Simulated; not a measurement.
## Single-point calculation of NbN (part 1 of 2)

System: NbN (P-6m2, 4 atoms in the cell).
Method: DFT PBEsol+U+J, non-collinear, scalar-relativistic, plane waves, PAW, U = 6 eV, J = 0.7 eV on Nb atom 1 d; U = 6 eV, J = 0.7 eV on Nb atom 3 d.

The structure derives from an entry of the Crystallography Open Database. The run did not end well. It belongs to a series of runs on one base structure; here: canted directions held. Figures and captions count atoms from 1; the log counts them from 0 in places.

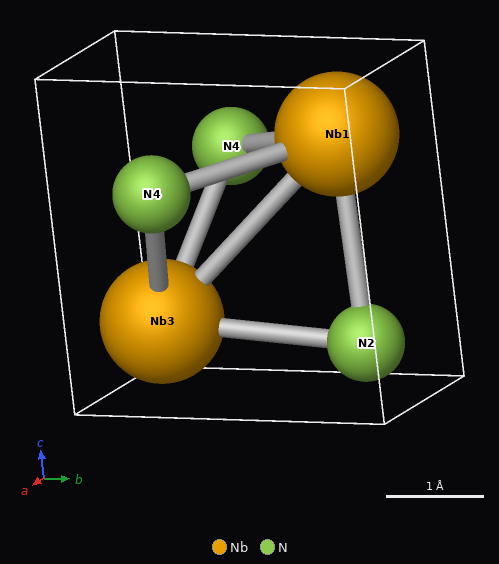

*The structure as given in the input (ball-and-stick view of the reduced cell, seen slightly off an axis; atoms are numbered from 1 in the order of the input).*

Near neighbours in the crystal (not all of them lie inside the picture): Nb has 6 N at 2.20 Å and 8 Nb at 2.79 to 2.94 Å; N has 6 Nb at 2.20 Å.

**Input file**
```yaml
crystal:
  lattice:
    - [2.93999649, 0.0, 0.0]
    - [-1.46999825, 2.54611165, 2.7899986]
    - [0.0, 0.0, 5.5799972]
  atoms:
    - { symbol: Nb, position: [0.0, 0.0, 0.25], spin: 2.0, spin_axis: [0.0, 0.0, 1.0] }
    - { symbol: "N", position: [0.6666666667, 0.3333333333, 0.8333333334] }
    - { symbol: Nb, position: [0.0, 0.0, 0.75], spin: 2.0, spin_axis: [0.5, 0.0, -0.866025] }
    - { symbol: "N", position: [0.6666666667, 0.3333333333, 0.3333333334] }
basis:
  ecutwfc: 420
  ecutrho_ratio: 4
kpoints:
  mp_grid: { grid: [7, 7, 7] }
hamiltonian:
  xc: pbesol
  hubbard:
    sites:
      - { site: 0, l: d, u: 6.0, j: 0.7, starting_ns: [{ occupation_matrix: s0 }] }
      - { site: 2, l: d, u: 6.0, j: 0.7, starting_ns: [{ occupation_matrix: s2 }] }
    occupation_matrices:
      s0:
        spinor_matrix:
          - [[0.96998, 0.0], [0.0, 0.0], [0.0, 0.0], [-0.0038, 0.0], [0.0, 0.0], [0.0, 0.0], [0.0, 0.0], [0.0, 0.0], [0.0, 0.0], [0.0, 0.0]]
          - [[0.0, 0.0], [0.02, 0.0], [0.0, 0.0], [0.0, 0.0], [0.0, 0.0], [0.0, 0.0], [0.0, 0.0], [0.0, 0.0], [0.0, 0.0], [0.0, 0.0]]
          - [[0.0, 0.0], [0.0, 0.0], [0.02, 0.0], [0.0, 0.0], [0.0, 0.0], [0.0, 0.0], [0.0, 0.0], [0.0, 0.0], [0.0, 0.0], [0.0, 0.0]]
          - [[-0.0038, 0.0], [0.0, 0.0], [0.0, 0.0], [0.02002, 0.0], [0.0, 0.0], [0.0, 0.0], [0.0, 0.0], [0.0, 0.0], [0.0, 0.0], [0.0, 0.0]]
          - [[0.0, 0.0], [0.0, 0.0], [0.0, 0.0], [0.0, 0.0], [0.97, 0.0], [0.0, 0.0], [0.0, 0.0], [0.0, 0.0], [0.0, 0.0], [0.0, 0.0]]
          - [[0.0, 0.0], [0.0, 0.0], [0.0, 0.0], [0.0, 0.0], [0.0, 0.0], [0.02, 0.0], [0.0, 0.0], [0.0, 0.0], [0.0, 0.0], [0.0, 0.0]]
          - [[0.0, 0.0], [0.0, 0.0], [0.0, 0.0], [0.0, 0.0], [0.0, 0.0], [0.0, 0.0], [0.02, 0.0], [0.0, 0.0], [0.0, 0.0], [0.0, 0.0]]
          - [[0.0, 0.0], [0.0, 0.0], [0.0, 0.0], [0.0, 0.0], [0.0, 0.0], [0.0, 0.0], [0.0, 0.0], [0.02, 0.0], [0.0, 0.0], [0.0, 0.0]]
          - [[0.0, 0.0], [0.0, 0.0], [0.0, 0.0], [0.0, 0.0], [0.0, 0.0], [0.0, 0.0], [0.0, 0.0], [0.0, 0.0], [0.02, 0.0], [0.0, 0.0]]
          - [[0.0, 0.0], [0.0, 0.0], [0.0, 0.0], [0.0, 0.0], [0.0, 0.0], [0.0, 0.0], [0.0, 0.0], [0.0, 0.0], [0.0, 0.0], [0.02, 0.0]]
      s2:
        spinor_matrix:
          - [[0.08364, 0.0], [0.0, 0.0], [0.0, 0.0], [-0.00025, 0.0], [0.0, 0.0], [0.2375, 0.0], [0.0, 0.0], [0.0, 0.0], [-0.00095, 0.0], [0.0, 0.0]]
          - [[0.0, 0.0], [0.02, 0.0], [0.0, 0.0], [0.0, 0.0], [0.0, 0.0], [0.0, 0.0], [0.0, 0.0], [0.0, 0.0], [0.0, 0.0], [0.0, 0.0]]
          - [[0.0, 0.0], [0.0, 0.0], [0.02, 0.0], [0.0, 0.0], [0.0, 0.0], [0.0, 0.0], [0.0, 0.0], [0.0, 0.0], [0.0, 0.0], [0.0, 0.0]]
          - [[-0.00025, 0.0], [0.0, 0.0], [0.0, 0.0], [0.02, 0.0], [0.0, 0.0], [-0.00095, 0.0], [0.0, 0.0], [0.0, 0.0], [0.0, 0.0], [0.0, 0.0]]
          - [[0.0, 0.0], [0.0, 0.0], [0.0, 0.0], [0.0, 0.0], [0.08364, 0.0], [0.0, 0.0], [0.0, 0.0], [0.0, 0.0], [0.0, 0.0], [0.2375, 0.0]]
          - [[0.2375, 0.0], [0.0, 0.0], [0.0, 0.0], [-0.00095, 0.0], [0.0, 0.0], [0.90635, 0.0], [0.0, 0.0], [0.0, 0.0], [-0.00355, 0.0], [0.0, 0.0]]
          - [[0.0, 0.0], [0.0, 0.0], [0.0, 0.0], [0.0, 0.0], [0.0, 0.0], [0.0, 0.0], [0.02, 0.0], [0.0, 0.0], [0.0, 0.0], [0.0, 0.0]]
          - [[0.0, 0.0], [0.0, 0.0], [0.0, 0.0], [0.0, 0.0], [0.0, 0.0], [0.0, 0.0], [0.0, 0.0], [0.02, 0.0], [0.0, 0.0], [0.0, 0.0]]
          - [[-0.00095, 0.0], [0.0, 0.0], [0.0, 0.0], [0.0, 0.0], [0.0, 0.0], [-0.00355, 0.0], [0.0, 0.0], [0.0, 0.0], [0.02001, 0.0], [0.0, 0.0]]
          - [[0.0, 0.0], [0.0, 0.0], [0.0, 0.0], [0.0, 0.0], [0.2375, 0.0], [0.0, 0.0], [0.0, 0.0], [0.0, 0.0], [0.0, 0.0], [0.90636, 0.0]]
    ns_hold: { iters: 8 }
scf:
  occupations: { method: gaussian, width: 0.05 }
  lower_state_search: "off"
  max_iter: 150
output:
  forces: true
  stress: true
  eigenvalues: true
  populations: true
  hubbard: { sites: [{ site: 0, l: d }, { site: 2, l: d }] }
  write_density: true
  write_potential: true
  elf: true
  volumetric_format: npy
magnetization:
  noncollinear: true
  spin_orbit: false
  spin_locking: { lock_directions: true }
```

Run on 2 threads of Intel Xeon @ 2.50GHz (Skylake/Cascade Lake), 16 GiB of memory available, shared host.

Command:
```bash
dft run input.yaml --threads 2 --pin off --max-ram 3072MiB --backend cpu --events-out ev --progress --plain --runs-dir out
```

**What the program printed**
```
Warning: output.stress: scf.convergence.dr2_threshold = 1e-7 eV (the SCF's general default) is looser than the 4e-10 eV advised for a printed stress (1e-10 eV for each atom of the cell: 4). What an SCF threshold leaves in a stress goes as its square root, and in the free energy as the threshold itself, and one threshold admits the most on a small cell: of the crystals measured, under no hybrid functional and no lock of the moments, on runs that ended without the residual-converged pass, on stresses that held no estimate of that error, the worst erred by over 100 MPa in a component at 1e-7 eV an atom and by under 5 at 1e-10. Set scf.convergence.dr2_threshold to 4e-10 eV or tighter. The threshold is an SCF's pass mark: one that does not reach it within its budget of iterations ends unconverged, or closes short of it on a stop that the run arms, and scf.convergence.dr2_threshold's page says what that costs each kind of run
Warning: output.stress: the lock of the moments that magnetization.spin_locking holds to the close lets an SCF meet its threshold on dr2 anywhere within the lock's freeze window, and the stress can move with the moments there: no threshold on dr2 bounds that. The window is the square root of the freeze energy over magnetization.spin_locking.lambda. Set magnetization.spin_locking.freeze_energy_tol to 1e-7 of magnetization.spin_locking.lambda or tighter (1e-7 eV at magnetization.spin_locking.lambda's default), and hold the SCF's own gates tight with it: the threshold on dr2 and, on a non-collinear run, whose gate on the magnetisation can be let go, scf.convergence.magnetization_residual_energy_tol, under 2e-7 eV over the cell's volume in cubic angstroms (a run under these bars is not thereby shown to hold its stress)
Nb: projections on atomic orbitals take those of the free atom [Ar 3d10] 4s2 4p6 4d4 5s1, of charge +0.00 (hamiltonian.pseudopotentials.projection_atoms); the dataset's partial waves leave at most 4.9e-6 of an orbital's norm unspanned inside its sphere
N: projections on atomic orbitals take those of the free atom [He] 2s2 2p3, of charge +0.00 (hamiltonian.pseudopotentials.projection_atoms); the dataset's partial waves leave at most 9.3e-9 of an orbital's norm unspanned inside its sphere
Engine: dft, x86_64-unknown-linux-gnu
Pseudopotentials: kind: paw
Pseudopotential: Nb, paw, valence charge 13, recommended cutoff 420 eV (normal), Nb.paw
Pseudopotential: N, paw, valence charge 5, recommended cutoff 420 eV (normal), N.paw
Functional definition: PBEsol
  exchange = pbesol_x
  correlation = pbesol_c
Crystal: 4 atoms, lattice volume = 41.769 Å³
Basis set: ecut = 420 eV, 817 PW (Γ), exchange–correlation on 40×60×80 points (8 copies of the dense FFT grid, shifted against one another)
Bands: 44, of which v1, the nominal top of the filled ones, is band 36 counted from 1 (35 counted from 0)
Symmetry: 1 space group operations + 1 with time reversal
Magnetic group: BNS 5.15 (UNI 22), of the structure as read, at distance tolerance 3.5e-5 Å
k-points: 196 of 343 (time reversal used)
Non-local potential: Nb, projectors of the file, l = 0: 3, l = 1: 2, l = 2: 2, l = 3: 1
Non-local potential: N, projectors of the file, l = 0: 2, l = 1: 2, l = 2: 1
PAW form: soft (Blöchl's): semilocal exchange-correlation on the pseudo side does not see the compensation charge
PAW frozen core: Nb, regenerated for the run's functional, and the local potential with it (the file was generated under x = pbe(κ = 0.804, μ = 0.2195149727645171), c = pbe(β = 0.06672455060314922))
PAW frozen core: N, regenerated for the run's functional, and the local potential with it (the file was generated under x = pbe(κ = 0.804, μ = 0.2195149727645171), c = pbe(β = 0.06672455060314922))
PAW one-centre angular grid: Nb, 590 points (default); XC on 64 Gauss nodes
PAW one-centre angular grid: N, 110 points (default); XC on 64 Gauss nodes
Initial density: superposition of atomic densities (chi_scale 0.1, normalization cell, long waves kept (reshape's long-wave potential 0.00 eV rms))
Starting moments: Σ|m| = 4 μB on 2 of 4 sites
Initial wavefunctions: pseudopotential atomic-orbital guess
Functional: x = pbesol(κ = 0.804, μ = 0.12345679012345678), c = pbesol(β = 0.046)
```

The run behind this (4 atoms in its input) was stopped at its time limit after 3.7 min of wall time on 2 threads of Intel Xeon Platinum 8259CL (Skylake/Cascade Lake). The machine was shared, and the program was a development build.
